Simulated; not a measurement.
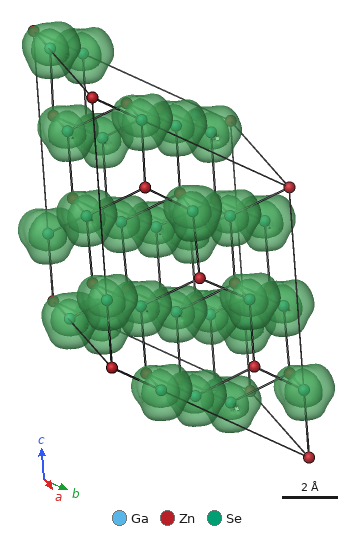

Zn₁₅GaSe₁₆ (cell with a defect). Isosurface of the ELF at 0.75 (green), seen slightly off an axis. Only the valence region is drawn (cores and ρ < 0.01 e/Å³ removed). Sticks mark near contacts.

Spin-polarised.

Level of theory: DFT PBE, scalar-relativistic, plane waves, PAW.

The calculation's input:

```
crystal:
  lattice:
    - [5.7317610629, -5.7317610629, 5.7317610629]
    - [-5.7317610629, 5.7317610629, 5.7317610629]
    - [-5.7317610629, -5.7317610629, -5.7317610629]
  atoms:
    - { symbol: Ga, position: [0.25, 0.75, 0.0], spin: 0.2 }
    - { symbol: Zn, position: [0.5, 0.75, 0.75] }
    - { symbol: Zn, position: [0.75, 0.75, 0.5] }
    - { symbol: Zn, position: [0.0, 0.0, 1.0] }
    - { symbol: Zn, position: [0.25, 0.0, 0.75] }
    - { symbol: Zn, position: [0.0, 0.75, 0.25] }
    - { symbol: Zn, position: [0.75, 0.25, 0.0] }
    - { symbol: Zn, position: [0.5, 0.0, 0.5] }
    - { symbol: Zn, position: [0.75, 0.0, 0.25] }
    - { symbol: Zn, position: [0.0, 0.25, 0.75] }
    - { symbol: Zn, position: [0.5, 0.5, 0.0] }
    - { symbol: Zn, position: [0.25, 0.25, 0.5] }
    - { symbol: Zn, position: [0.75, 0.5, 0.75] }
    - { symbol: Zn, position: [0.5, 0.25, 0.25] }
    - { symbol: Zn, position: [0.0, 0.5, 0.5] }
    - { symbol: Zn, position: [0.25, 0.5, 0.25] }
    - { symbol: Se, position: [0.25, 0.0, 0.0], spin: 0.2 }
    - { symbol: Se, position: [0.5, 0.0, 0.75] }
    - { symbol: Se, position: [0.75, 0.0, 0.5] }
    - { symbol: Se, position: [0.0, 0.25, 0.0] }
    - { symbol: Se, position: [0.25, 0.25, 0.75] }
    - { symbol: Se, position: [0.0, 0.0, 0.25] }
    - { symbol: Se, position: [0.75, 0.5, 0.0] }
    - { symbol: Se, position: [0.5, 0.25, 0.5] }
    - { symbol: Se, position: [0.75, 0.25, 0.25] }
    - { symbol: Se, position: [0.0, 0.5, 0.75], spin: 0.2 }
    - { symbol: Se, position: [0.5, 0.75, 0.0], spin: 0.2 }
    - { symbol: Se, position: [0.25, 0.5, 0.5] }
    - { symbol: Se, position: [0.75, 0.75, 0.75] }
    - { symbol: Se, position: [0.5, 0.5, 0.25] }
    - { symbol: Se, position: [0.0, 0.75, 0.5] }
    - { symbol: Se, position: [0.25, 0.75, 0.25], spin: 0.2 }
  host:
    lattice:
      - [0.0, 2.8658805314, 2.8658805314]
      - [2.8658805314, 0.0, 2.8658805314]
      - [2.8658805314, 2.8658805314, 0.0]
    atoms:
      - { symbol: Zn, position: [0.0, 0.0, 0.0] }
      - { symbol: Se, position: [0.75, 0.75, 0.75] }
basis:
  ecutwfc: 420
  xc_grid: 2
kpoints:
  mp_grid: { grid: [2, 2, 2], shift: [0.5, 0.5, 0.5] }
hamiltonian:
  xc: pbe
scf:
  occupations: { method: gaussian, width: 0.02 }
  lower_state_search: "off"
output:
  forces: true
  stress: false
  eigenvalues: true
  populations: true
  charged_corrections:
    defect_position: [0.25, 0.75, 0.0]
    epsilon: [[10.7895, 0.0, 0.0], [0.0, 10.7895, 0.0], [0.0, 0.0, 10.7895]]
  write_density: true
  write_potential: true
  elf: true
  volumetric_format: npy
magnetization:
  spin_polarized: true
relax:
  adjacent_minimum: "off"
  f_tol: 0.03
  max_steps: 40
```

Launched as:

```sh
dft run input.yaml --threads 8 --pin off --max-ram 16384MiB --backend cpu --events-out ev --progress --plain --runs-dir out
```

The fields are those of the run's last geometry, not of the input's.

**Where are the electrons localised?**

The surface consists of 16 regions wrapped around Se (the valence shell of each), counted in one cell of 32 atoms. Regions shared between cells count once. Along the contacts the grid gives the following. Zn–Se (2.47 Å): the ELF is about 0.60 at the midpoint. Ga–Se (2.59 Å): the ELF is about 0.60 at the midpoint.

The PBE relaxation behind this (32 atoms in its input) took 2 min of wall time on 8 threads of Arm Neoverse V2, with a peak memory of 4 GiB. The machine was shared, and the program was a development build.
